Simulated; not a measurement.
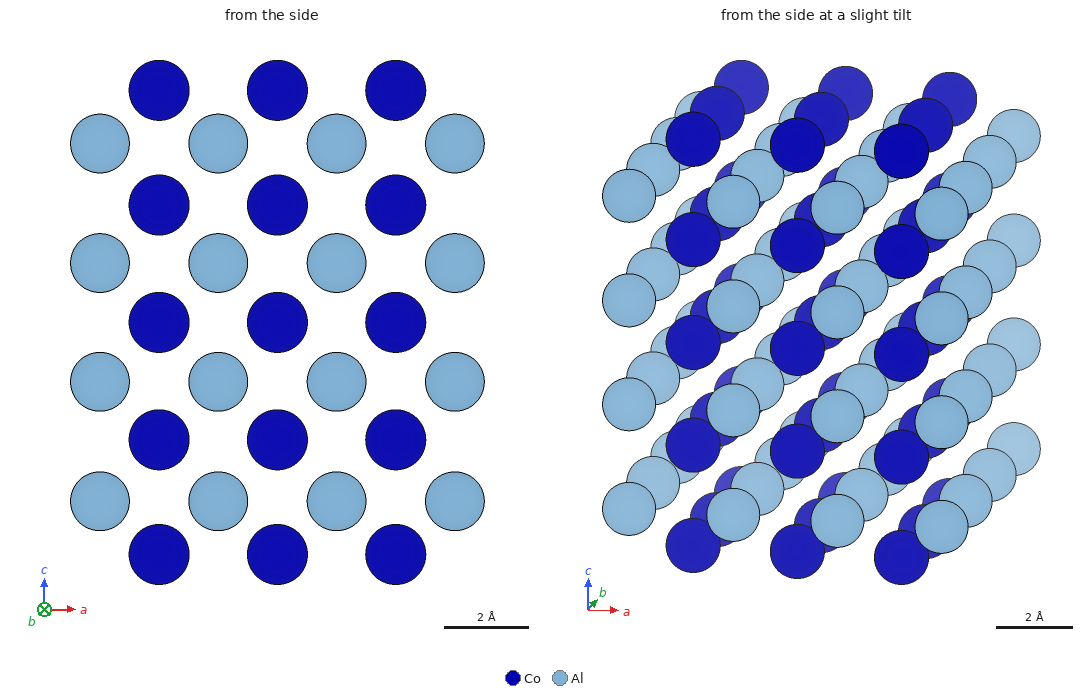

A spheres-only picture of a periodic slab, seen from the side and from the side at a slight tilt. The surface normal points up in side views; the vacuum is left out. 3×3 cells are drawn in the plane, with atoms at the edges repeated.

The cell holds 4 Al, 5 Co. The slab was cut from bulk AlCo (Pm-3m).

Question: What is exposed at the top and at the bottom?

Answer: The top face ends in Co, the bottom face in Co. The two faces are alike.

Question: What is its extent along the surface normal?

Answer: About 11 Å from the lowest to the highest atom.

Question: Name the atomic layers in order from the top face down.

Answer: Nine planes: Co / Al / Co / Al / Co / Al / Co / Al / Co.

Question: Along which plane was the crystal cut?

Answer: (1 0 0).

It goes back to a structure based on an entry of the Materials Project, from which, or from its relaxed cell, a slab was cut. The atoms were relaxed in a fixed cell with the program, DFT PBEsol, scalar-relativistic, plane waves, PAW.

The PBEsol relaxation behind this (9 atoms in its input) took 93 s (wall time) on 2 threads of Arm Neoverse V2, with a peak memory of 0.6 GiB. Launch command: `dft run input.yaml --threads 2 --pin off --max-ram 5120MiB --backend cpu --events-out ev --progress --plain --runs-dir out`. The host was shared, and the program was a development build.
